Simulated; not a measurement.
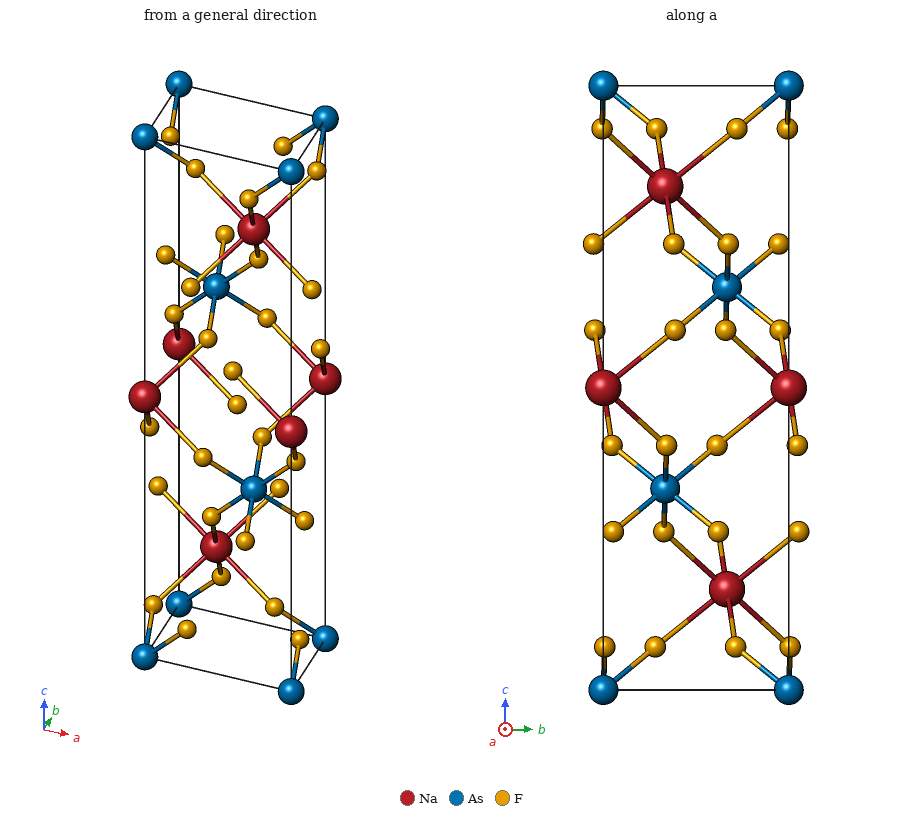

Ball-and-stick representation of a periodic structure, projected from a general direction and along the a axis. One conventional unit cell is framed, with atoms on its boundary repeated.

Contacts drawn as bonds: As–F up to 2.04 Å, F–Na up to 2.86 Å (cut-off distances).

Q: Count the atoms and give the formula.

A: NaAsF$_{6}$. The cell holds 3 Na, 3 As, 18 F, counting shared atoms by their share.

Q: What lattice type does the structure have?

A: Rhombohedral (trigonal R) lattice; the crystal system is trigonal.

Q: Describe the environment of the As atoms.

A: Six F in an octahedral arrangement.

Q: What is F bonded to?

A: Each F has one Na and one As in a bent arrangement.

Q: What is the topology of the bonding, in broad terms?

A: With all bonds counted the structure is a three-dimensional framework. Leaving out the bonds to Na, what remains is separate AsF6 groups.

The model was built from a structure listed in the Materials Project. Earlier steps of the study may have refined or changed the cell and positions. It went into a calculation with the program.

Time and hardware: the r2SCAN+rVV10 single point behind this (8 atoms in its input) took 20 s (wall time) on 4 threads of Arm Neoverse V1, with a peak memory of 1.1 GiB. The host was shared, so the time is rough. The program was a development build.
